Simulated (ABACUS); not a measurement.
## A series of single points on La

System: La (P6₃/mmc, 2 atoms in the cell).
Method: Kohn-Sham DFT of a periodic cell, PBE, spin-orbit coupling, PseudoDojo NC FR 0.4 PBE stringent, no spin polarisation (ABACUS 3.10.1).

The 7 runs differ only in the geometry, by an even scaling of the cell at fixed fractional positions. The structure derives from an entry of the Crystallography Open Database.

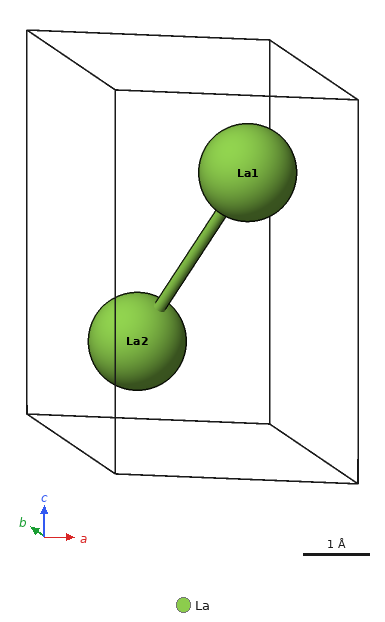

Figure 1. The structure of run 4 (ball-and-stick view of the cell of the calculation, seen slightly off an axis; atoms are numbered from 1 in the order of the input).

**Input of run 4**
```
INPUT_PARAMETERS
suffix              La
calculation         scf
basis_type          lcao
pseudo_dir          ./
orbital_dir         ./
latname             hexagonal
symmetry            0
dft_functional      pbe
ecutwfc             111
pseudo_rcut         10
nspin               4
nbands              30
ks_solver           genelpa
smearing_method     fd
smearing_sigma      0.00367493
scf_thr             1e-07
scf_nmax            100
mixing_type         broyden
mixing_beta         0.4
cal_force           1
cal_stress          1
noncolin            0
lspinorb            1
out_mul             1
```

**File STRU of run 4**
```
ATOMIC_SPECIES
La 138.9055 La.upf

NUMERICAL_ORBITAL
La_confined-atom_8au_3s2p2d1f.orb

LATTICE_CONSTANT
7.0864729673

LATTICE_PARAMETERS
1.6186666667

ATOMIC_POSITIONS
Direct

La
0.0
2
0.6666666667 0.3333333333 0.7500000000 1 1 1
0.3333333333 0.6666666667 0.2500000000 1 1 1
```

**File KPT of run 4**
```
K_POINTS
0
Gamma
5 5 3 0 0 0
```

Command:
```bash
OMP_NUM_THREADS=1 mpirun -np 4 abacus > log
```

Lattice vectors (Å) and fractional positions of run 4:
```
   3.750000    0.000000    0.000000
  -1.875000    3.247595    0.000000
   0.000000    0.000000    6.070000
La  0.666667  0.333333  0.750000
La  0.333333  0.666667  0.250000
```

Run 6 differs from it as follows:
```diff
-7.0864729673
+7.1797267267
```

**Results, with one run withheld**

| run | volume per atom (Å³) | free energy per atom, from the lowest run given (meV) | pressure (GPa) |
| --- | --- | --- | --- |
| 1 | 34.744 | 26.03 | 2.93 |
| 2 | 35.483 | 14.38 | 2.12 |
| 3 | 36.222 | 6.33 | 1.37 |
| 4 | 36.962 | 1.63 | 0.68 |
| 5 | 37.701 | 0.00 | 0.03 |
| 6 | 38.440 | ? | ? |
| 7 | 39.179 | 5.06 | −1.10 |

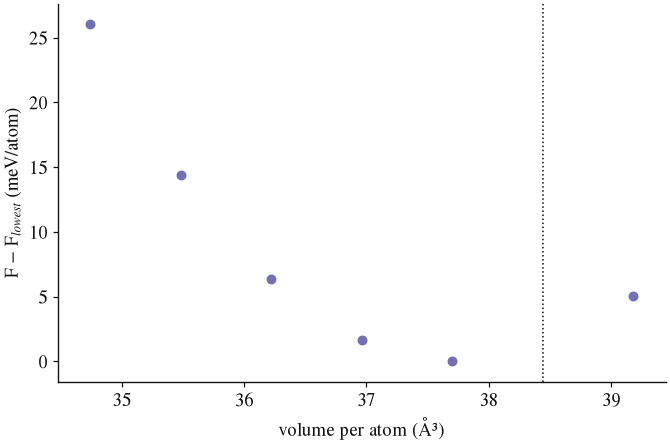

Figure 2. Free energy per atom of the runs given; the dotted line marks run 6.

Estimate the energy of run 6 from the others.

A cubic polynomial in V^(−2/3) (the Birch–Murnaghan form), fitted to the 6 runs given, misses them by at most 0.01 meV per atom. With x = V^(−2/3) − 0.09060 Å⁻², it reads F = 3.1032 + 3580.2 x + 1.0221e+06 x² − 5.447e+06 x³ (meV per atom). At run 6 it gives 1.22 meV per atom, and the run itself gives 1.23. The slope of the fit gives a pressure −dF/dV of −0.56 GPa there, and the run prints −0.56 GPa. The fit has its minimum at 37.744 Å³ per atom, where V d²F/dV² gives 31.3 GPa. Cell shape and fractional positions are held, so this is the stiffness under even scaling; the relaxed bulk modulus wasn't computed.

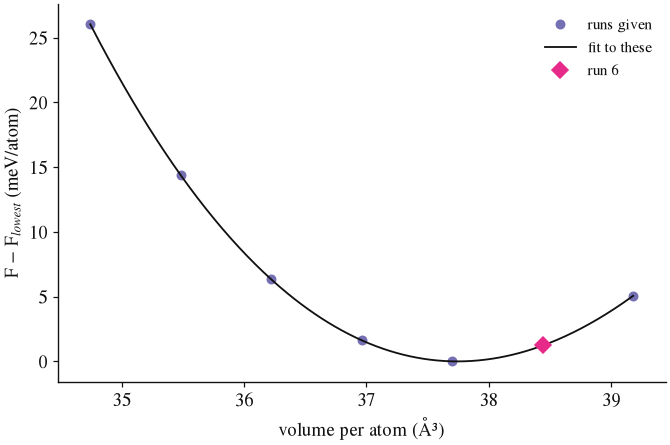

Figure 3. The fit and the withheld run.

**Some lines of the output (run 6)**
```
[...]
 E_Fermi        0.7910498743         10.7627856923
 E_Fermi        0.7899613273         10.7479752510
 E_Fermi        0.7903999442         10.7539429401
 E_Fermi        0.7903213793         10.7528740097
 E_Fermi        0.7903480900         10.7532374273
 E_Fermi        0.7903452370         10.7531986102
 E_Fermi        0.7903449071         10.7531941215
 E_Fermi        0.7903448222         10.7531929661
 E_KS(sigma->0) -140.4692056101      -1911.1815898307
 E_Fermi        0.7903448689         10.7531936028
 final etot is -1911.1972893 eV
 EFERMI = 10.753193603 eV
 TOTAL-PRESSURE: -5.562186 KBAR
 !FINAL_ETOT_IS -1911.1972892511387272 eV
```

Notes: Points of doubt noted for this run: home made orbitals.

Timing: 7 timed runs behind this (PBE equation of state with spin-orbit coupling; inputs of 2 atoms) took 21 to 24 s of wall time each (median 23 s), on 4 MPI ranks of Intel Xeon Platinum 8375C (Ice Lake). The hosts were shared with other jobs, which can slow a run.
